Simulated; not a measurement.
## Single-point calculation of Zr2SiO4 (part 2 of 2)

The same run, continued: Zr2SiO4 (slab, 7 atoms in the cell); DFT PBE+D3(BJ), scalar-relativistic, plane waves, PAW, PAW set soft_1, spin-polarised; cutoff 420 eV, 9×9×1 k-mesh, Gaussian smearing of 0.05 eV, collinear spins. The structure derives from an entry of the Crystallography Open Database.

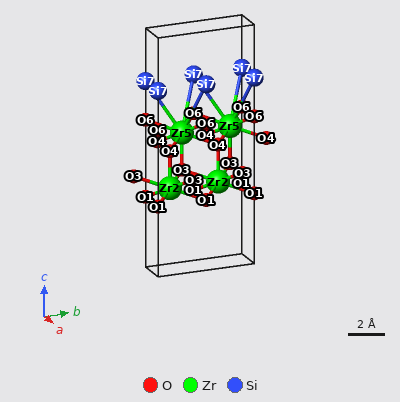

The structure (ball-and-stick view of the 1 × 2 repeat of the cell, with the vacuum cut short, seen slightly off an axis; bonded neighbours outside the cell are drawn too; atoms are numbered from 1 in the order of the input). An atom can appear more than once, as a periodic image.

```
WARN: the starting moments were not kept: the SCF closed with an absolute magnetisation of 4.3e-4 μB, where they sum to 2 μB in size (1 site). That is at most 0.1 of that sum. Measured as dr2_m measures the in/out step, that magnetisation stands 1.0e-8 eV from none, at or under the dr2_threshold of 1.0e-7 eV: it is no larger than a step whose dr2_m would equal this threshold. The system may hold no moment; this SCF shows only that its start led to no more than that. To try another start: raise the starting moments (crystal.atoms[].spin, magnetization.per_species, magnetization.initial_magnetization, or on a non-collinear deck that types none of these the spinor_matrix: blocks that start its atoms; where the total moment is fixed, keep their sum and leave initial_magnetization as it is; typed ones take the place of any that the run laid by itself, positive ones on a crystal's lanthanoids without a Hubbard term where scf.initial_density.shell_occupations: [] is typed) or, if the notice of its spin-set hold's release reads "site moments contracting" or "site moments show no strong build", lengthen the hold (scf.mixing.spin_hold: { on: { confirm: 4 } }). Each may lead to a state that holds a moment. A second SCF, from the converged charge density, with the starting moments and any scf.initial_density.shell_occupations laid on it anew, would have followed, and was not run: the deck does not ask for one (magnetization.retry_lost_moments is false, the default). To let it run, set magnetization.retry_lost_moments: true and run the deck again, where that key's refused combinations let it; where memory then withholds it, that run's warning says so.
WARN: The output density's exchange-correlation potential varies sharply where the density is thin. Do not read a vacuum level from v_tot or v_xc, or from such a field of the output density. On a cell that repeats whose density bears no net charge and no dipole along the vacuum's axis use v_es (v_loc + v_h of the components); under efield.dipole_correction with no amplitude use v_es + v_field, which holds any external_charges[].barrier, or the levels of the report's work_function block, which leave it out; under a non-zero efield.amplitude the vacuum is tilted and has no level; on a cell that repeats and bears such a dipole with no correction it is tilted too, and efield.dipole_correction with no amplitude gives each side of its ramp a level where efield: is served; in a cell that repeats whose density bears a net charge (total_charge, or a fill off its count) it is curved and has none; of a slab under crystal.periodic whose density bears no net charge use v_es, which has a level on each side, short of where the two are joined; of another it falls or rises all the way out and has none; of a slab beside external_charges read slab_vacuum_level instead, which it has where they leave it neutral. The grid or the basis barely resolves most such structure, and the values can differ between equally converged runs; as a rule a tighter scf.convergence.dr2_threshold does not remove it. Where the density itself ripples (under the LDA too) a higher basis.ecutwfc lessens it. The files hold the spikes' plane waves up to the density's cutoff. Files: v_tot_of_output_density and the like, and their columns of v_z.tsv (output.write_potential); v_xc_of_output_density and the like, and their columns of v_comp_z.tsv (output.write_potential_components). Measured: with its Gaussian average of σ = 0.25 Å subtracted twice, the exchange-correlation potential is over 0.1 eV at 24 of the grid points where the equally averaged density (valence and model cores) is under 1e-3 e/Å³, and 0.130 eV at the most among them, at an averaged density of 3.7e-8 e/Å³. The input density's (outcome.potential() and, of a run that writes arrays, v_tot and v_xc) is over 0.1 eV, so measured, at 20 points of its own thin density, 0.178 eV at the most. See output.write_potential in the manual, Limitations
SCF converged after 22 iterations
Magnetization: 0.0004 μB (26.0002 up, 25.9998 down)
Absolute magnetization: 0.0004 μB (∫|ρ↑−ρ↓|, with the PAW one-centre terms)
Spin contamination: 0.0000 ħ² per cell (⟨S²⟩ above its minimum at these occupations)
Per-site moments (μB) at R_I (Å): [(-8.978762618626148e-7, 0.9087267699107898), (2.6585761514261535e-5, 0.8665368589999461), (-1.1368262451000224e-6, 0.8707572674008185), (-9.361993179519259e-7, 0.8665368589999461), (6.011527902513689e-5, 0.8707572674008185), (1.4587966866936944e-5, 0.9074999997462698), (3.016883462601746e-5, 0.9074999997462698)]
Free energy (F): -11281.590033 eV
Harris-Foulkes:  -11281.590033 eV  (|F-HF|=1.38e-9)
Internal energy: -11281.585589 eV  (E = F + TS)
E sigma→0 (E₀):  -11281.587811 eV
Entropy (-TS):   -0.004444 eV (-0.635 meV/atom)
Fermi energy:    2.810089 eV
Dipole field:    D = -0.031735 V/Å  (p = -0.042010 e·Å, saw-weighted, corrected)
Work function:   Φ+ = 3.5707 eV   Φ− = 2.8924 eV
Levels:          The Fermi level and band energies are counted from a zero that moves with the ramp; work functions are not
--- Per-component energies (eV) ---
  E_band       = -736.550479
  E_kinetic    = 1339.450842
  E_local      = -39934.965826  (includes V_loc(G=0)·N_el)
  E_nonlocal   = 374.925968
  E_hartree    = 19311.184783
  E_xc         = -651.553140
  E_vxc        = -777.490222  (∫ρ·V_xc dr)
  E_paw        = -7086.621165  (= ΣΔE_a)
  E_vpaw       = -359.555532  (= ΣTr[D̂ρ^β])
  E_aug_tail   = 0.003115  (compensation charges beyond the density's cutoff)
  E_efield     = 0.000667  (sawtooth field / dipole correction)
  E_vefield    = -1.292699  (∫n·V_field dr)
  E_ewald      = 15367.436795
  E_disp       = -1.447628  (pairwise vdW)
  E_smearing   = -0.004444  (= −TS)
  E_closure    = -0.000000  (closes the sum)
  Σ components = -11281.590033   (vs F -11281.590033, Δ=0.00e0)
--- Forces (eV/Å), atoms counted from 1 ---
  atom   1  O      0.00000000    -0.00000000    -0.56117179
  atom   2  Zr     0.00000000    -0.00000000    -0.01463205
  atom   3  O      0.00000000    -0.00000000     0.22257366
  atom   4  O     -0.00000000     0.00000000     0.34605137
  atom   5  Zr     0.00000000     0.00000000     0.72057038
  atom   6  O     -0.00000000     0.00000000     0.49680799
  atom   7  Si    -0.00000000    -0.00000000    -1.21019095
  max |Σ_I F_I| component: 8.60e-6 eV/Å
--- Band table (eV; the first three rows and the last of 24) ---
  k-point 0 ↑: bands = ["-48.7897", "-48.6495", "-27.1746", "-26.7139", "-26.6561", "-26.6561", "-26.4667", "-26.4667", "-18.5183", "-17.8096", "-16.8301", "-16.0787", "-6.1182", "-5.6236", "-5.6236", "-4.8988", "-4.8239", "-4.8239", "-2.8743", "-2.3940", "-2.0758", "-2.0758", "-2.0398", "-1.3245", "-1.3245", "2.8294", "2.9063", "2.9063", "3.3626", "3.3626", "4.4053", "5.1438", "5.9638", "6.1356"]
  k-point 1 ↑: bands = ["-48.7860", "-48.6461", "-27.1594", "-26.7651", "-26.6754", "-26.6667", "-26.5270", "-26.4765", "-18.3836", "-17.6906", "-16.9103", "-16.1547", "-6.0517", "-5.5280", "-5.3893", "-5.0951", "-4.6612", "-4.3757", "-3.2714", "-2.5097", "-2.2544", "-2.1801", "-1.7641", "-1.3368", "-1.3255", "2.8161", "2.9833", "3.0806", "3.4501", "3.5331", "4.5318", "4.8797", "5.6633", "6.0907"]
  k-point 2 ↑: bands = ["-48.7763", "-48.6374", "-27.1319", "-26.9104", "-26.7253", "-26.6932", "-26.6377", "-26.5012", "-18.0617", "-17.4286", "-17.0863", "-16.2962", "-5.8228", "-5.2829", "-5.2793", "-4.6775", "-4.2132", "-4.1699", "-3.6312", "-2.7009", "-2.5722", "-2.1290", "-1.5551", "-1.4488", "-1.3065", "2.8244", "3.1622", "3.2302", "3.5820", "3.8176", "3.9460", "4.7068", "5.3711", "5.6239"]
  k-point 11 ↓: bands = ["-48.7530", "-48.6166", "-27.1181", "-27.0150", "-27.0105", "-26.8118", "-26.7212", "-26.6828", "-17.4640", "-17.2112", "-17.1604", "-16.2398", "-5.6205", "-4.9341", "-4.9253", "-4.4584", "-3.7900", "-3.7711", "-2.9226", "-2.4487", "-2.3032", "-2.1289", "-1.4965", "-1.4215", "-1.1942", "1.4957", "1.7349", "3.3883", "3.6064", "3.7199", "4.1217", "4.7657", "4.9779", "5.1228"]
--- Löwdin populations: 7 sites ---
  site symbol       q [e]    m [muB]
     0      O      6.7552    -0.0000
     1     Zr     10.4747     0.0001
     2      O      6.6709    -0.0000
     3      O      6.6673    -0.0000
     4     Zr     10.5366     0.0002
     5      O      6.6826     0.0000
     6     Si      3.9681     0.0002
  spilling = 0.004706 (of n_electrons = 52.000000)
```

File populations.tsv
```
# site	symbol	l	j	q_up	q_dn
# orbitals = lowdin
# n_electrons = 52.000000
# spilling = 0.004706
0	O	0_2S	-	0.881473	0.881473
0	O	1_2P	-	2.496140	2.496142
1	Zr	0_4S	-	0.984189	0.984189
1	Zr	0_5S	-	0.195233	0.195230
1	Zr	1_4P	-	2.990267	2.990267
1	Zr	2_4D	-	1.067668	1.067609
2	O	0_2S	-	0.859665	0.859664
2	O	1_2P	-	2.475805	2.475808
3	O	0_2S	-	0.858311	0.858310
3	O	1_2P	-	2.475324	2.475327
4	Zr	0_4S	-	0.982813	0.982812
4	Zr	0_5S	-	0.202885	0.202867
4	Zr	1_4P	-	2.990563	2.990563
4	Zr	2_4D	-	1.092110	1.091976
5	O	0_2S	-	0.872203	0.872194
5	O	1_2P	-	2.469088	2.469080
6	Si	0_3S	-	0.942324	0.942325
6	Si	1_3P	-	1.041795	1.041621
```

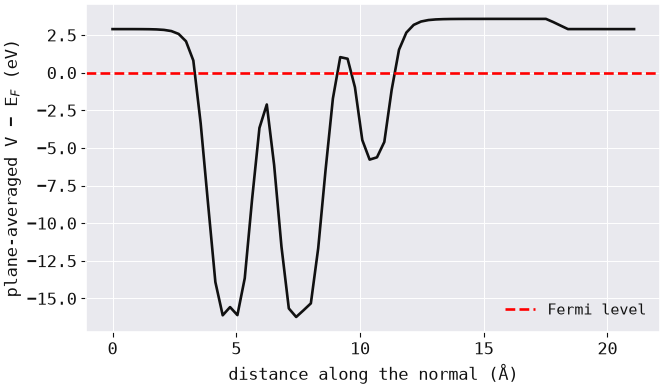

Plane average of the electrostatic potential energy of an electron across the cell, from the Fermi level. The vacuum level lies 3.57 eV above the Fermi level on the upper side and 2.89 eV on the lower.

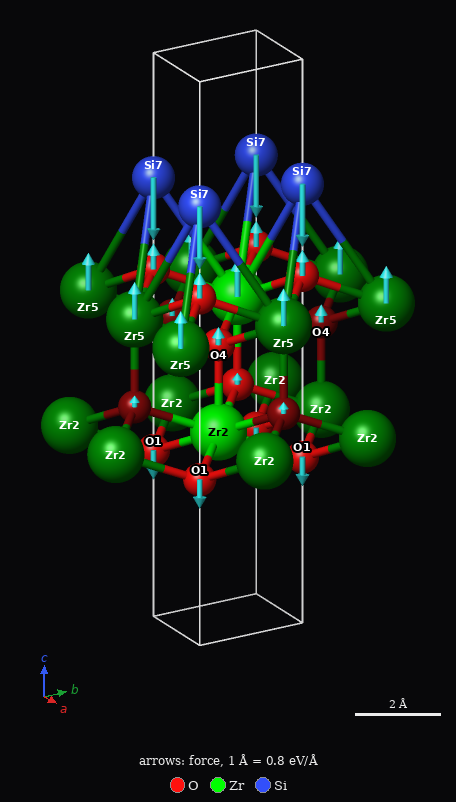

Forces on the atoms as teal arrows (ball-and-stick view of the cell of the calculation, with the vacuum cut short, seen slightly off an axis; neighbours outside the cell are drawn fainter; atoms are numbered from 1 in the order of the input); the smallest are left out. The largest act on Si7 (1.21 eV/Å); Zr5 (0.72 eV/Å); O1 (0.56 eV/Å); O6 (0.50 eV/Å). The geometry is not a stationary point of this energy.

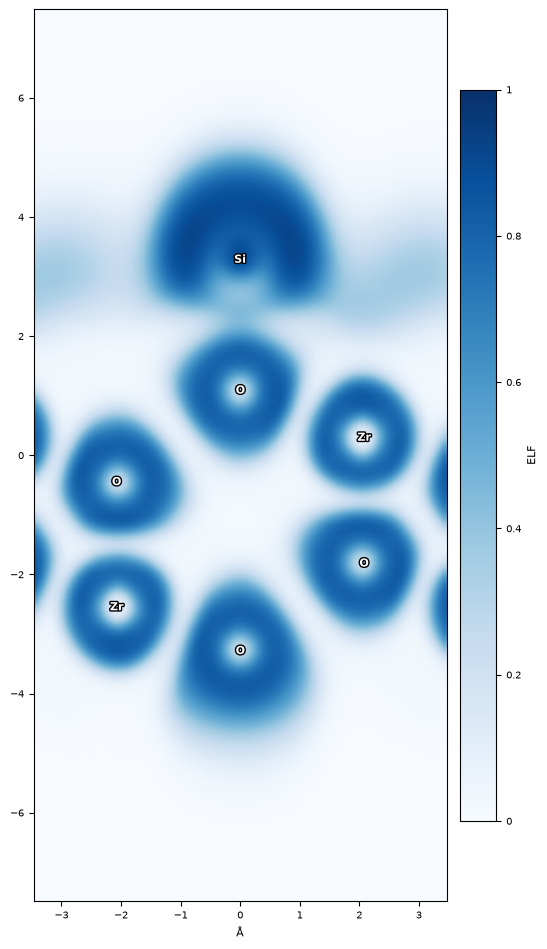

ELF on the (110) plane of the calculation cell, a cut from vacuum to vacuum. Zr–O (2.10 Å): the ELF peaks at about 0.85 in the valence shell of O, 0.6 Å from its nucleus, and drops to about 0.25 between the two atoms; a polar contact without a shared pair, in a metal. Zr–O (2.20 Å): the ELF peaks at about 0.85 in the valence shell of O, 0.6 Å from its nucleus, and drops to about 0.20 between the two atoms; no shared pair; the contact is polar. The strong features right at Zr lie inside the PAW spheres (semicore, d or f shells) and say nothing about bonding. The fields are those of the smooth PAW valence density.

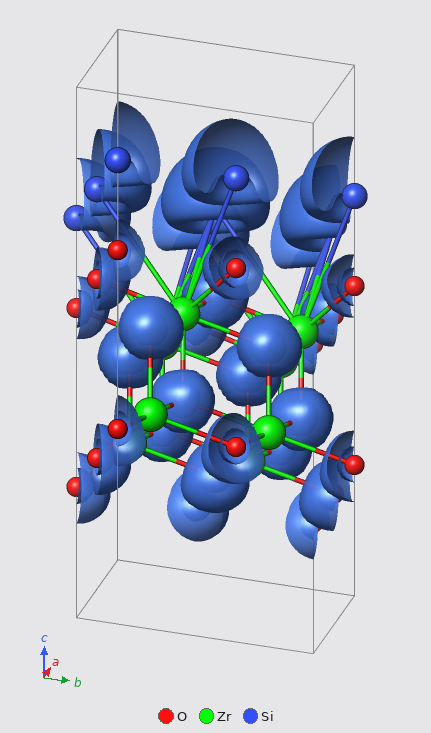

Isosurface of the electron localisation function at 0.75 (blue), seen at an oblique angle. Only the valence region is drawn (cores and ρ < 0.01 e/Å³ removed). Sticks mark near contacts. Along the contacts the grid gives the following. Zr–O (2.10 Å): the ELF peaks at about 0.85 in the valence shell of O, 0.6 Å from its nucleus, and drops to about 0.25 between the two atoms; a polar contact without a shared pair, in a metal.

This output came from the following input.

Input
```yaml
crystal:
  lattice:
    - [3.597441458, 0.0, 0.0]
    - [-1.798720729, 3.1154756913, 0.0]
    - [0.0, 0.0, 21.3728427344]
  atoms:
    - { symbol: O, position: [0.0, 0.0, 0.1871533913] }
    - { symbol: Zr, position: [0.6666666667, 0.3333333333, 0.221511229] }
    - { symbol: O, position: [0.3333333333, 0.6666666667, 0.2558690668] }
    - { symbol: O, position: [0.6666666667, 0.3333333333, 0.3197992968] }
    - { symbol: Zr, position: [0.3333333333, 0.6666666667, 0.3546358399] }
    - { symbol: O, position: [0.0, 0.0, 0.3917514782] }
    - { symbol: Si, position: [0.0, 0.0, 0.4946858434], spin: 2.0 }
basis:
  ecutwfc: 420
kpoints:
  mp_grid: { grid: [9, 9, 1] }
hamiltonian:
  xc: pbe
  pseudopotentials: { kind: paw, paw: { folder: soft_1 } }
  dispersion: d3bj
scf:
  occupations: { method: gaussian, width: 0.05 }
output:
  forces: true
  eigenvalues: true
  populations: true
  write_density: true
  write_potential: true
  elf: true
  volumetric_format: npy
magnetization:
  spin_polarized: true
efield:
  axis: 3
  dipole_correction: true
  ramp_width: 0.04
```

Launch command:
```bash
dft run input.yaml --threads 1 --pin off --max-ram 3072MiB --backend cpu --events-out ev --progress --plain --runs-dir out
```

Summary

| quantity | value |
| --- | --- |
| outcome | converged |
| electrons treated | 52 |
| free energy | −11281.5900 eV |
| work function, top face | 3.57 eV |
| work function, bottom face | 2.89 eV |
| Fermi energy | 2.810 eV |
| gap on the k-point mesh | none (metallic) |
| net moment of the cell | 0.00 μB |
| integrated absolute moment | 0.00 μB |
| work function (upper face) | 3.57 eV |
| largest force (length of the vector) | 1.210 eV/Å |
| hardware | 1 thread of Arm Neoverse V1, 24 GiB of memory available, shared host |
| wall time | 51 s |
| peak memory | 0.48 GiB |

The program warns: starting moments were lost or changed; the exchange-correlation potential is rough where the density is thin.
